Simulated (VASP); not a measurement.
# KNbO3: density-of-states run (part 1 of 2)

KNbO3 (P4mm, 5 atoms in the cell), computed with Kohn-Sham DFT of a periodic cell, PBE, VASP PAW PBE potentials, recommended, no spin polarisation (VASP 6.6.1).

The structure derives from an entry of the Crystallography Open Database. The run did not end well.

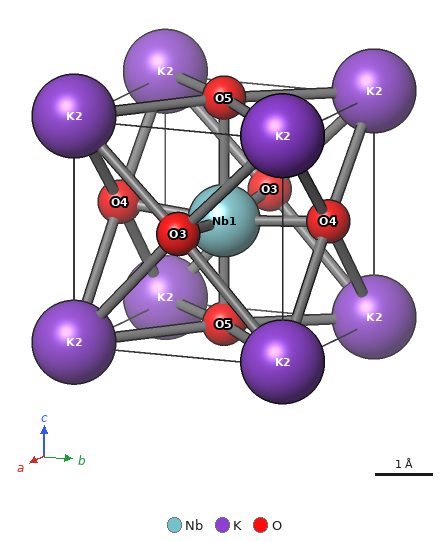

**Figure 1.** The structure (ball-and-stick view of the cell of the calculation, seen slightly off an axis; atoms are numbered from 1 in the order of the input).

## INCAR
```
SYSTEM = KNbO3
PREC = Accurate
ENCUT = 520
EDIFF = 1E-6
ISMEAR = 0
SIGMA = 0.02
LREAL = .FALSE.
LASPH = .TRUE.
NELM = 60
ALGO = Fast
ISIF = 2
LWAVE = .FALSE.
LCHARG = .TRUE.
LMAXMIX = 4
GGA = PE
```

## KPOINTS
```
Automatic mesh
0
G
  7 7 7
  0 0 0
```

## POSCAR
```
KNbO3
1.0
    3.9960000000      0.0000000000      0.0000000000
    0.0000000000      3.9960000000      0.0000000000
    0.0000000000      0.0000000000      4.0630000000
Nb K O
1 1 3
Direct
    0.5000000000      0.5000000000      0.5000000000
    0.0000000000      0.0000000000      0.0180000000
    0.0000000000      0.5000000000      0.5400000000
    0.5000000000      0.0000000000      0.5400000000
    0.5000000000      0.5000000000      0.0440000000
```

Machine: 1 thread of Intel Xeon (Sapphire Rapids), 64 GiB of memory available, shared host.

Launch command:
```bash
cat potpaw_PBE.64/Nb_sv/POTCAR potpaw_PBE.64/K_sv/POTCAR potpaw_PBE.64/O/POTCAR > POTCAR
mpirun -np 1 vasp_std > vasp.out
```

## OSZICAR
```
N       E                     dE             d eps       ncg     rms          rms(c)
DAV:   1     0.410420326180E+03    0.41042E+03   -0.22884E+04  1920   0.170E+03
DAV:   2    -0.188657716652E+02   -0.42929E+03   -0.42328E+03  2480   0.555E+02
DAV:   3    -0.470595709774E+02   -0.28194E+02   -0.28121E+02  3184   0.127E+02
DAV:   4    -0.480317582761E+02   -0.97219E+00   -0.97150E+00  3104   0.209E+01
DAV:   5    -0.480514023609E+02   -0.19644E-01   -0.19643E-01  2864   0.245E+00    0.197E+01
RMM:   6    -0.385898577788E+02    0.94615E+01   -0.41408E+01  2305   0.362E+01    0.673E+00
RMM:   7    -0.387790647247E+02   -0.18921E+00   -0.44314E+00  2776   0.134E+01    0.444E+00
RMM:   8    -0.388011992920E+02   -0.22135E-01   -0.10939E+00  2821   0.667E+00    0.107E+00
RMM:   9    -0.388334452784E+02   -0.32246E-01   -0.42026E-01  3273   0.327E+00    0.642E-01
RMM:  10    -0.388436878495E+02   -0.10243E-01   -0.14388E-01  3275   0.192E+00    0.498E-01
RMM:  11    -0.388513600852E+02   -0.76722E-02   -0.71452E-02  3121   0.175E+00    0.381E-01
RMM:  12    -0.388542332155E+02   -0.28731E-02   -0.58877E-02  3107   0.133E+00    0.208E-01
RMM:  13    -0.388570695333E+02   -0.28363E-02   -0.32105E-02  3470   0.800E-01    0.227E-01
RMM:  14    -0.388595672002E+02   -0.24977E-02   -0.21745E-02  3419   0.616E-01    0.406E-01
RMM:  15    -0.388593972541E+02    0.16995E-03   -0.10794E-02  3127   0.576E-01    0.198E-01
RMM:  16    -0.388601091676E+02   -0.71191E-03   -0.83731E-03  3302   0.427E-01    0.184E-01
RMM:  17    -0.388605230687E+02   -0.41390E-03   -0.42635E-03  3358   0.308E-01    0.194E-01
RMM:  18    -0.388608087045E+02   -0.28564E-03   -0.31864E-03  3314   0.252E-01    0.204E-01
RMM:  19    -0.388609960822E+02   -0.18738E-03   -0.19374E-03  3014   0.211E-01    0.227E-01
RMM:  20    -0.388609419956E+02    0.54087E-04   -0.14693E-03  3348   0.249E-01    0.101E-01
RMM:  21    -0.388609609104E+02   -0.18915E-04   -0.81776E-04  3324   0.202E-01    0.186E-02
RMM:  22    -0.388610068084E+02   -0.45898E-04   -0.56492E-04  3191   0.149E-01    0.240E-02
RMM:  23    -0.388610334142E+02   -0.26606E-04   -0.28150E-04  3043   0.133E-01    0.554E-02
RMM:  24    -0.388610395850E+02   -0.61707E-05   -0.22537E-04  2787   0.112E-01    0.281E-02
RMM:  25    -0.388610369896E+02    0.25954E-05   -0.11731E-04  2852   0.118E-01    0.959E-03
RMM:  26    -0.388610365780E+02    0.41164E-06   -0.79345E-05  2567   0.949E-02    0.171E-02
RMM:  27    -0.388610273982E+02    0.91797E-05    0.12785E-05  2289   0.837E-02    0.148E-02
RMM:  28    -0.388610194914E+02    0.79069E-05   -0.86478E-07  2190   0.789E-02    0.145E-02
RMM:  29    -0.388610040569E+02    0.15434E-04    0.73717E-05  2129   0.748E-02    0.163E-02
RMM:  30    -0.388609916243E+02    0.12433E-04    0.42487E-05  1960   0.719E-02    0.183E-02
RMM:  31    -0.388609723916E+02    0.19233E-04    0.10814E-04  1957   0.699E-02    0.177E-02
RMM:  32    -0.388609568868E+02    0.15505E-04    0.68820E-05  1934   0.692E-02    0.156E-02
RMM:  33    -0.388609354550E+02    0.21432E-04    0.12729E-04  1854   0.679E-02    0.136E-02
RMM:  34    -0.388609178228E+02    0.17632E-04    0.87505E-05  1819   0.669E-02    0.129E-02
RMM:  35    -0.388608949823E+02    0.22841E-04    0.13807E-04  1721   0.658E-02    0.127E-02
RMM:  36    -0.388608751820E+02    0.19800E-04    0.10525E-04  1669   0.651E-02    0.120E-02
RMM:  37    -0.388608504985E+02    0.24683E-04    0.15240E-04  1627   0.649E-02    0.113E-02
RMM:  38    -0.388608292406E+02    0.21258E-04    0.11493E-04  1485   0.640E-02    0.116E-02
RMM:  39    -0.388608024844E+02    0.26756E-04    0.16817E-04  1488   0.640E-02    0.106E-02
RMM:  40    -0.388607799072E+02    0.22577E-04    0.12320E-04  1353   0.635E-02    0.109E-02
RMM:  41    -0.388607525857E+02    0.27321E-04    0.16874E-04  1176   0.633E-02    0.107E-02
RMM:  42    -0.388607290726E+02    0.23513E-04    0.12790E-04  1153   0.633E-02    0.107E-02
RMM:  43    -0.388607016513E+02    0.27421E-04    0.16451E-04  1316   0.640E-02    0.100E-02
RMM:  44    -0.388606770109E+02    0.24640E-04    0.13378E-04  1080   0.636E-02    0.101E-02
RMM:  45    -0.388606498422E+02    0.27169E-04    0.15672E-04  1048   0.640E-02    0.975E-03
RMM:  46    -0.388606242541E+02    0.25588E-04    0.13816E-04  1015   0.641E-02    0.100E-02
RMM:  47    -0.388605975696E+02    0.26685E-04    0.14649E-04   937   0.645E-02    0.989E-03
RMM:  48    -0.388605716451E+02    0.25925E-04    0.13626E-04   906   0.648E-02    0.980E-03
RMM:  49    -0.388605456194E+02    0.26026E-04    0.13467E-04   861   0.651E-02    0.971E-03
RMM:  50    -0.388605202025E+02    0.25417E-04    0.12606E-04   852   0.654E-02    0.100E-02
RMM:  51    -0.388604949744E+02    0.25228E-04    0.12238E-04  1360   0.680E-02    0.685E-03
RMM:  52    -0.388604705706E+02    0.24404E-04    0.11083E-04  1260   0.670E-02    0.715E-03
RMM:  53    -0.388604452764E+02    0.25294E-04    0.11726E-04  1043   0.666E-02    0.700E-03
RMM:  54    -0.388604219742E+02    0.23302E-04    0.94671E-05   877   0.664E-02    0.746E-03
RMM:  55    -0.388603922519E+02    0.29722E-04    0.15679E-04   783   0.667E-02    0.723E-03
RMM:  56    -0.388603696652E+02    0.22587E-04    0.84205E-05  1287   0.685E-02    0.508E-03
RMM:  57    -0.388603402559E+02    0.29409E-04    0.14819E-04  1212   0.683E-02    0.523E-03
RMM:  58    -0.388603179552E+02    0.22301E-04    0.74325E-05   834   0.675E-02    0.576E-03
RMM:  59    -0.388602896052E+02    0.28350E-04    0.13278E-04   781   0.681E-02    0.538E-03
RMM:  60    -0.388602691655E+02    0.20440E-04    0.50634E-05   728   0.682E-02
   1 F= -.38860269E+02 E0= -.38860269E+02  d E =-.869876E-27
```

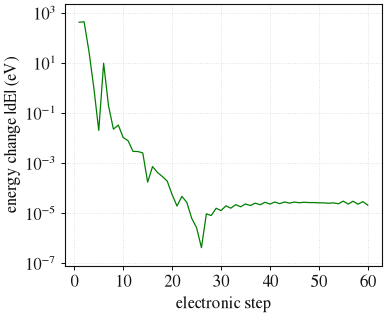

**Figure 2.** Convergence of the self-consistent field: energy change |dE| against the electronic step. It takes 60 electronic steps. The density is held fixed in the first few steps, and dE rises again when its update begins.

## Parts of OUTCAR
```
SYSTEM = KNbO3
   PREC = Accurate
   ENCUT = 520
   EDIFF = 1E-6
   ISMEAR = 0
   LREAL = .FALSE.
   LASPH = .TRUE.
   NELM = 60
   ISIF = 2
   GGA = PE

 ion  position               nearest neighbor table
   1  0.500  0.500  0.500-   5 1.85   4 2.00   3 2.00   4 2.00   3 2.00   5 2.21
   2  0.000  0.000  0.018-   3 2.79   4 2.79   3 2.79   4 2.79   5 2.83   5 2.83   5 2.83   5 2.83

   3  0.000  0.500  0.540-   1 2.00   1 2.00   2 2.79   2 2.79
   4  0.500  0.000  0.540-   1 2.00   1 2.00   2 2.79   2 2.79
   5  0.500  0.500  0.044-   1 1.85   1 2.21   2 2.83   2 2.83   2 2.83   2 2.83

  LATTYP: Found a simple tetragonal cell.
 ALAT       =     3.9960000000
 C/A-ratio  =     1.0167667668

  Lattice vectors:

 A1 = (   3.9960000000,   0.0000000000,   0.0000000000)
 A2 = (   0.0000000000,   3.9960000000,   0.0000000000)
 A3 = (   0.0000000000,   0.0000000000,   4.0630000000)

Analysis of symmetry for initial positions (statically):
=====================================================================
 Subroutine PRICEL returns:
 Original cell was already a primitive cell.

 Routine SETGRP: Setting up the symmetry group for a
 simple tetragonal supercell.

 Subroutine GETGRP returns: Found  8 space group operations
 (whereof  8 operations were pure point group operations)
 out of a pool of 16 trial point group operations.

The static configuration has the point symmetry C_4v.

Analysis of symmetry for dynamics (positions and initial velocities):
=====================================================================
 Subroutine PRICEL returns:
 Original cell was already a primitive cell.

 Routine SETGRP: Setting up the symmetry group for a
 simple tetragonal supercell.

 Subroutine GETGRP returns: Found  8 space group operations
 (whereof  8 operations were pure point group operations)
 out of a pool of 16 trial point group operations.

The dynamic configuration has the point symmetry C_4v.

 Subroutine INISYM returns: Found  8 space group operations
 (whereof  8 operations are pure point group operations),
 and found     1 'primitive' translations

----------------------------------------------------------------------------------------

                                     Primitive cell

  volume of cell :      64.8780

  direct lattice vectors                    reciprocal lattice vectors
     3.996000000  0.000000000  0.000000000     0.250250250  0.000000000  0.000000000
     0.000000000  3.996000000  0.000000000     0.000000000  0.250250250  0.000000000
     0.000000000  0.000000000  4.063000000     0.000000000  0.000000000  0.246123554

  length of vectors
     3.996000000  3.996000000  4.063000000     0.250250250  0.250250250  0.246123554

  position of ions in fractional coordinates (direct lattice)
     0.500000000  0.500000000  0.500000000
     0.000000000  0.000000000  0.018000000
     0.000000000  0.500000000  0.540000000
     0.500000000  0.000000000  0.540000000
     0.500000000  0.500000000  0.044000000

  ion indices of the primitive-cell ions
   primitive index   ion index
                 1           1
                 2           2
                 3           3
                 4           4
                 5           5

----------------------------------------------------------------------------------------

 KPOINTS: Automatic mesh

Automatic generation of k-mesh.
 Grid dimensions read from file:
 generate k-points for:    7    7    7

 Generating k-lattice:

  Cartesian coordinates                     Fractional coordinates (reciprocal lattice)
     0.035750036  0.000000000  0.000000000     0.142857143  0.000000000  0.000000000
     0.000000000  0.035750036  0.000000000     0.000000000  0.142857143  0.000000000
     0.000000000  0.000000000  0.035160508     0.000000000  0.000000000  0.142857143

  Length of vectors
     0.035750036  0.035750036  0.035160508

  Shift w.r.t. Gamma in fractional coordinates (k-lattice)
     0.000000000  0.000000000  0.000000000

 Subroutine IBZKPT returns following result:
 ===========================================

 Found     40 irreducible k-points:

 Following reciprocal coordinates:
            Coordinates               Weight
  0.000000  0.000000  0.000000      1.000000
  0.142857  0.000000  0.000000      4.000000
  0.285714  0.000000  0.000000      4.000000
  0.428571  0.000000  0.000000      4.000000
  0.142857  0.142857  0.000000      4.000000
  0.285714  0.142857  0.000000      8.000000
  0.428571  0.142857  0.000000      8.000000
  0.285714  0.285714  0.000000      4.000000
  0.428571  0.285714  0.000000      8.000000
  0.428571  0.428571  0.000000      4.000000
  0.000000  0.000000  0.142857      2.000000
  0.142857  0.000000  0.142857      8.000000
  0.285714  0.000000  0.142857      8.000000
  0.428571  0.000000  0.142857      8.000000
  0.142857  0.142857  0.142857      8.000000
  0.285714  0.142857  0.142857     16.000000
  0.428571  0.142857  0.142857     16.000000
  0.285714  0.285714  0.142857      8.000000
  0.428571  0.285714  0.142857     16.000000
  0.428571  0.428571  0.142857      8.000000
  0.000000  0.000000  0.285714      2.000000
  0.142857  0.000000  0.285714      8.000000
  0.285714  0.000000  0.285714      8.000000
  0.428571  0.000000  0.285714      8.000000
 [... further k-points ...]
```

Run time: the VASP run behind this (5 atoms in its input) lasted 2.4 min of wall time on one MPI rank of Intel Xeon Platinum 8488C (Sapphire Rapids). The machine was shared, so the time is rough.
